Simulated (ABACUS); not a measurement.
## CoO: band-structure run (part 2 of 2)

CoO (Fm-3m, 2 atoms in the cell); Kohn-Sham DFT of a periodic cell, PBE, SG15 ONCV 1.2 PBE, spin-polarised (ABACUS 3.10.1); cutoff 1360.57 eV, fermi-dirac of 0.05 eV, collinear spins. The structure derives from an entry of the Crystallography Open Database. It belongs to a series of runs on one base structure; here: bands on the converged density.

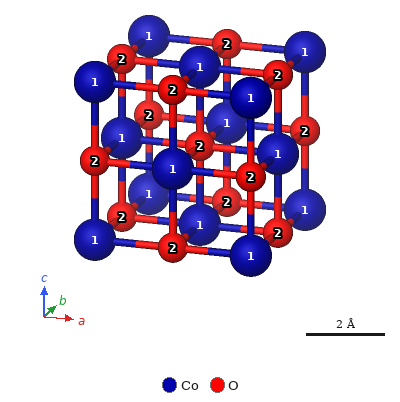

Figure 1. The structure (ball-and-stick view of the cell 4 times as large as that of the calculation, set on its symmetry axes, seen slightly off an axis; atoms are numbered from 1 in the order of the input).

**The program's output, continued**
```
----------------------------------------------------------
 E_KohnSham     -302.8919277904      -4121.0560961535
 E_KS(sigma->0) -302.8907575456      -4121.0401741562
 E_Harris       -302.8919277904      -4121.0560961535
 E_band         -21.2244613415       -288.7736112256
 E_one_elec     -135.2680229197      -1840.4158689021
 E_Hartree      79.6106738004        1083.1587853053
 E_xc           -34.6693764668       -471.7010660558
 E_Ewald        -212.5628617147      -2892.0661025063
 E_entropy(-TS) -0.0023404896        -0.0318439946
 E_descf        0.0000000000         0.0000000000
 E_exx          0.0000000000         0.0000000000
 E_Fermi        1.0776248416         14.6618381516
----------------------------------------------------------

 charge density convergence is achieved
 final etot is -4121.0560962 eV
 EFERMI = 14.661838152 eV

 STATE ENERGY(eV) AND OCCUPATIONS    NSPIN == 2
SPIN UP :
 1/102 kpoint (Cartesian) = 0.0000 0.0000 0.0000 (559 pws)
       1       -81.9337     0.00980392
       2       -45.4834     0.00980392
       3       -45.4834     0.00980392
       4       -45.4834     0.00980392
       5       -5.51988     0.00980392
       6        11.1779     0.00980392
       7        11.1779     0.00980392
       8        11.4349     0.00980392
       9        11.4349     0.00980392
      10        11.4349     0.00980392
      11        11.5147     0.00980392
      12        11.5147     0.00980392
      13        11.5147     0.00980392
      14        15.6566    2.24393e-11
      15        31.6882        0.00000
      16        32.7270        0.00000
      17        32.7270        0.00000
      18        32.7270        0.00000
      19        36.1035        0.00000
      20        36.1035        0.00000
      21        36.1035        0.00000
      22        39.4359        0.00000
      23        39.4359        0.00000

 2/102 kpoint (Cartesian) = 0.0000 0.070711 0.0000 (542 pws)
       1       -81.9336     0.00980392
       2       -45.4842     0.00980392
       3       -45.4837     0.00980392
       4       -45.4837     0.00980392
       5       -5.48529     0.00980392
       6        10.5658     0.00980392
       7        11.1659     0.00980392
       8        11.1659     0.00980392
       9        11.1860     0.00980392
      10        11.4138     0.00980392
      11        11.7895     0.00980392
      12        11.7895     0.00980392
      13        11.9603     0.00980392
      14        15.9142    1.29949e-13
      15        30.8369        0.00000
      16        32.4065        0.00000
      17        32.4065        0.00000
      18        33.7742        0.00000
      19        34.9701        0.00000
      20        36.5971        0.00000
      21        36.5971        0.00000
      22        39.4878        0.00000
      23        40.4158        0.00000

 3/102 kpoint (Cartesian) = 0.0000 0.14142 0.0000 (542 pws)
       1       -81.9333     0.00980392
       2       -45.4866     0.00980392
       3       -45.4847     0.00980392
       4       -45.4847     0.00980392
       5       -5.38553     0.00980392
       6        9.76754     0.00980392
       7        10.8882     0.00980392
       8        10.8882     0.00980392
       9        11.2097     0.00980392
      10        11.3530     0.00980392
      11        12.0810     0.00980392
      12        12.0810     0.00980392
      13        12.3336     0.00980392
      14        16.6030    1.35148e-19
      15        29.7935        0.00000
      16        31.7732        0.00000
      17        31.7732        0.00000
      18        32.9694        0.00000
      19        35.4020        0.00000
      20        37.7499        0.00000
      21        37.7499        0.00000
      22        39.6449        0.00000
      23        41.9324        0.00000

 4/102 kpoint (Cartesian) = 0.0000 0.21213 0.0000 (544 pws)
       1       -81.9328     0.00980392
       2       -45.4904     0.00980392
       3       -45.4863     0.00980392
       4       -45.4863     0.00980392
       5       -5.23228     0.00980392
       6        9.02195     0.00980392
       7        10.6534     0.00980392
       8        10.6534     0.00980392
       9        11.2468     0.00980392
      10        11.2587     0.00980392
      11        12.3277     0.00980392
      12        12.3277     0.00980392
      13        12.5544     0.00980392
      14        17.5359    1.06561e-27
      15        28.8943        0.00000
      16        30.8974        0.00000
      17        31.1634        0.00000
      18        31.1634        0.00000
      19        37.2643        0.00000
      20        39.2255        0.00000
      21        39.2255        0.00000
      22        39.9106        0.00000
      23        43.1447        0.00000

 5/102 kpoint (Cartesian) = 0.0000 0.28284 0.0000 (549 pws)
       1       -81.9321     0.00980392
       2       -45.4952     0.00980392
       3       -45.4882     0.00980392
       4       -45.4882     0.00980392
       5       -5.04382     0.00980392
       6        8.40552     0.00980392
       7        10.4726     0.00980392
       8        10.4726     0.00980392
       9        11.1408     0.00980392
      10        11.2938     0.00980392
      11        12.5070     0.00980392
      12        12.5070     0.00980392
      13        12.6740     0.00980392
      14        18.5326    2.34530e-36
      15        28.1485        0.00000
      16        28.9526        0.00000
      17        30.6945        0.00000
      18        30.6945        0.00000
      19        39.3378        0.00000
      20        40.2905        0.00000
      21        40.9023        0.00000
      22        40.9023        0.00000
      23        43.7628        0.00000

 6/102 kpoint (Cartesian) = 0.0000 0.35355 0.0000 (551 pws)
       1       -81.9314     0.00980392
       2       -45.5006     0.00980392
       3       -45.4904     0.00980392
       4       -45.4904     0.00980392
       5       -4.84280     0.00980392
       6        7.96214     0.00980392
       7        10.3504     0.00980392
       8        10.3504     0.00980392
       9        11.0115     0.00980392
      10        11.3461     0.00980392
      11        12.6059     0.00980392
      12        12.6059     0.00980392
      13        12.7104     0.00980392
      14        19.4488    2.58522e-44
      15        27.2515        0.00000
      16        27.5467        0.00000
      17        30.3970        0.00000
      18        30.3970        0.00000
      19        40.7914        0.00000
      20        41.6192        0.00000
      21        42.7350        0.00000
      22        42.7350        0.00000
      23        43.6329        0.00000

[... levels at 198 further k points ...]

 --------------------------------------------
 !FINAL_ETOT_IS -4121.056096153468 eV
 --------------------------------------------

 Output bands in file: OUT.CoO/BANDS_1.dat

 Output bands in file: OUT.CoO/BANDS_2.dat
```

**Standard output**
```
ABACUS v3.10.1

               Atomic-orbital Based Ab-initio Computation at UStc

%%%%%%%%%%%%%%%%%%%%%%%%%%%%%%%%%%%%%%%%%%%%%%%%%%%%%%%%%%%%%%%%%%%%%%%%%%%%%%%%%%%%%%%%%%%%%%%%%%%%%%%%%
 Warning: the number of valence electrons in pseudopotential > 9 for Co: [Ar] 3d7 4s2
 Pseudopotentials with additional electrons can yield (more) accurate outcomes, but may be less efficient.
 If you're confident that your chosen pseudopotential is appropriate, you can safely ignore this warning.
%%%%%%%%%%%%%%%%%%%%%%%%%%%%%%%%%%%%%%%%%%%%%%%%%%%%%%%%%%%%%%%%%%%%%%%%%%%%%%%%%%%%%%%%%%%%%%%%%%%%%%%%%

 UNIFORM GRID DIM        : 40 * 40 * 40
 UNIFORM GRID DIM(BIG)   : 8 * 8 * 8
 ---------------------------------------------------------
 ---------------------------------------------------------
 SPIN    KPOINTS         PROCESSORS  THREADS     NBASE
 2       204             4           4           64
 ---------------------------------------------------------
 Use Systematically Improvable Atomic bases
 ---------------------------------------------------------
 ELEMENT ORBITALS        NBASE       NATOM       XC
 Co      4s3p3d1f-7au    35          1
 O       3s3p2d1f-6au    29          1
 ---------------------------------------------------------
 Initial plane wave basis and FFT box
 ---------------------------------------------------------
 -------------------------------------------
 NONSELF-CONSISTENT :
 -------------------------------------------
 START CHARGE      : file
 ITER      TMAG       AMAG        ETOT/eV          EDIFF/eV         DRHO
 GV1      2.98e+00   3.00e+00  -4.12105610e+03   0.00000000e+00   0.0000e+00
```

This output came from the following input.

**The input**
```
INPUT_PARAMETERS
suffix              CoO
calculation         nscf
basis_type          lcao
pseudo_dir          ./
orbital_dir         ./
symmetry            -1
dft_functional      pbe
ecutwfc             100.0
pseudo_rcut         10
nspin               2
nbands              23
ks_solver           scalapack_gvx
smearing_method     fd
smearing_sigma      0.00367493
scf_thr             1e-07
scf_nmax            100
mixing_type         broyden
mixing_beta         0.4
init_chg            file
out_band            1
```

**File STRU**
```
ATOMIC_SPECIES
Co 58.9332 Co_ONCV_PBE-1.2.upf
O 15.9990 O_ONCV_PBE-1.2.upf

NUMERICAL_ORBITAL
Co_confined-atom_7au_4s3p3d1f.orb
O_confined-atom_6au_3s3p2d1f.orb

LATTICE_CONSTANT
5.6963832646

LATTICE_VECTORS
0.0000000000 0.7071067812 0.7071067812
0.7071067812 0.0000000000 0.7071067812
0.7071067812 0.7071067812 0.0000000000

ATOMIC_POSITIONS
Cartesian

Co
0.0
1
0.0000000000 0.0000000000 0.0000000000 1 1 1 mag 2

O
0.0
1
0.7071067812 0.7071067812 0.7071067812 1 1 1 mag 0
```

**File KPT**
```
K_POINTS
12
Line
0.00000000 0.00000000 0.00000000 10 // G
0.50000000 0.00000000 0.50000000 10 // X
0.50000000 0.25000000 0.75000000 10 // W
0.37500000 0.37500000 0.75000000 10 // K
0.00000000 0.00000000 0.00000000 10 // G
0.50000000 0.50000000 0.50000000 10 // L
0.62500000 0.25000000 0.62500000 10 // U
0.50000000 0.25000000 0.75000000 10 // W
0.50000000 0.50000000 0.50000000 10 // L
0.37500000 0.37500000 0.75000000 1 // K
0.62500000 0.25000000 0.62500000 10 // U
0.50000000 0.00000000 0.50000000 1 // X
```

Command:
```bash
OMP_NUM_THREADS=1 mpirun -np 4 abacus > log
```

**Summary**

- outcome: converged
- space group (tolerance 0.01 Å): Fm-3m (225)
- electrons treated: 23
- Fermi energy of the self-consistent step: 14.644 eV
- net moment of the cell: 2.98 μB
- integrated absolute moment: 3.00 μB
- hardware: 4 threads of Intel Xeon @ 2.50GHz (Skylake/Cascade Lake), 16 GiB of memory available, shared host

**Notes**

Points of doubt noted for this run: home made orbitals.
